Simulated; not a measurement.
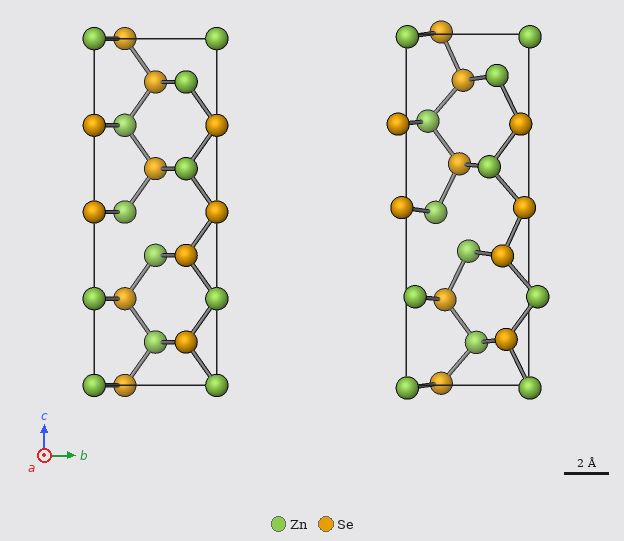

Two geometries of an interface cell of composition ZnSe, drawn at one scale. One is the start of a relaxation, the other its converged end. The picture is a ball-and-stick view of the cell of the calculation, seen along the a axis.

Method: DFT PBEsol, scalar-relativistic, plane waves, PAW. Settings: plane-wave cutoff 420 eV; k-point mesh 8 × 6 × 2; occupations gaussian; smearing width 0.05 eV; no spin polarisation; cell relaxed at fixed a, b, alpha, beta, gamma; force threshold 0.02 eV/Å; at most 45 steps.

Which geometry has the lower energy?

The right one is the relaxed one. Case: antiphase boundary on (1 1 0), species swapped. After 6 accepted moves (8 points after the start) the energy has fallen by 0.613 eV per cell of the calculation. Largest force component: 0.92 eV/Å at the start, 0.011 eV/Å at the end. The pressure goes from 2.19 to 0.49 GPa. The line search rejected the trial step at point 4 of the run, counted from 0. The SCF was repeated once at an unchanged geometry on a basis and grid sized afresh for the cell, which shifted the energy by 1.4 meV per cell of the calculation at most. The largest moves relative to the cell, 0.41 Å, are those of Zn atoms. By element the largest moves are Zn 0.41 Å, Se 0.38 Å. The volume changes by +1.3 %, with a unchanged at 3.983 Å, b unchanged at 5.633 Å, c 15.933 → 16.136 Å (+1.3 %). Some distances before and after: Zn–Zn 2.439 → 2.338 Å, Se–Zn 2.439 → 2.537 Å, Se–Zn 2.439 → 2.482 Å, Se–Zn 2.439 → 2.421 Å. Among the angles between lasting bonds that change: Se–Se–Zn 109.5° → 100.1°, Se–Zn–Se 109.5° → 101.1°, Zn–Se–Zn 109.5° → 117.6°.

Timing: a run of the PBEsol cell relaxation behind this (16 atoms in its input) needed 10 min of wall time on 2 threads of Intel Xeon 6975P-C (Granite Rapids), with a peak memory of 1.7 GiB. Command: `dft run input.yaml --threads 2 --pin off --max-ram 5120MiB --backend cpu --events-out ev --progress --plain --runs-dir out`. The host was shared, so the time is rough. The program was a development build.
